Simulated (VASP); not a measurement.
System: pyrite-type RuS$_{2}$, space group Pa-3 (No. 205), 12 atoms in the cell. The cell is scaled uniformly. Method: PBE with D3(BJ) dispersion, VASP PAW PBE potentials, release 64 (Ru_pv, S), no spin polarisation, no spin-orbit coupling, 4×4×4 k mesh, 520 eV cutoff (VASP).

At 0.0 GPa the lowest conduction levels at the points plotted lie 0.61 eV (Γ), 2.08 eV (X), 2.33 eV (R) and 2.45 eV (M) above the valence top at X.

How does each level move from −6.7 GPa to 8.5 GPa?

Answer. Γ falls by 0.03 eV, X rises by 0.25 eV, R rises by 0.47 eV and M rises by 0.22 eV. Straight lines through the points have slopes of −2 at Γ, +16 at X, +31 at R and +14 at M (meV per GPa). The lowest is the one at Γ, over the whole range, so among these points the gap stays indirect.

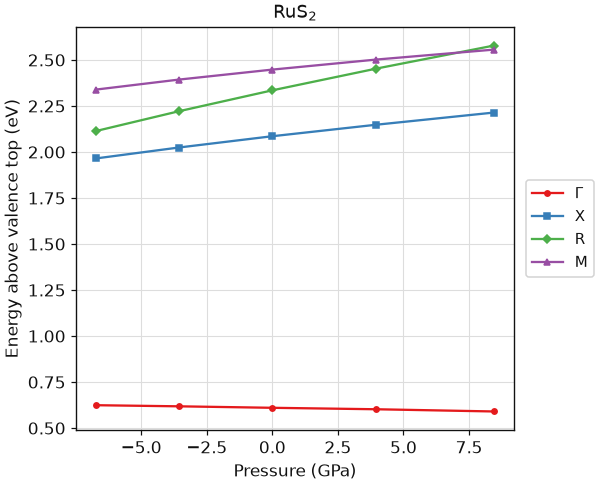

Lowest conduction level at each named k point, counted from the valence-band top at X.

| pressure | Γ (eV) | X (eV) | R (eV) | M (eV) | volume (Å³/atom) |
| --- | --- | --- | --- | --- | --- |
| −6.7 GPa | 0.62 | 1.97 | 2.11 | 2.34 | 15.17 |
| −3.6 GPa | 0.62 | 2.02 | 2.22 | 2.39 | 14.88 |
| 0.0 GPa | 0.61 | 2.08 | 2.33 | 2.45 | 14.59 |
| 4.0 GPa | 0.60 | 2.15 | 2.45 | 2.50 | 14.30 |
| 8.5 GPa | 0.59 | 2.21 | 2.58 | 2.56 | 14.00 |

LDA, GGA and most meta-GGA functionals understate gaps.

Timing: 5 timed runs behind this (PBE+D3(BJ) equation of state; inputs of 12 atoms) needed 44 to 53 s of wall time each (median 45 s), on 4 MPI ranks of Intel Xeon Platinum 8259CL (Skylake/Cascade Lake). Launch command: `mpirun -np 4 vasp_std > vasp.out`. The hosts were shared, so the times are rough.
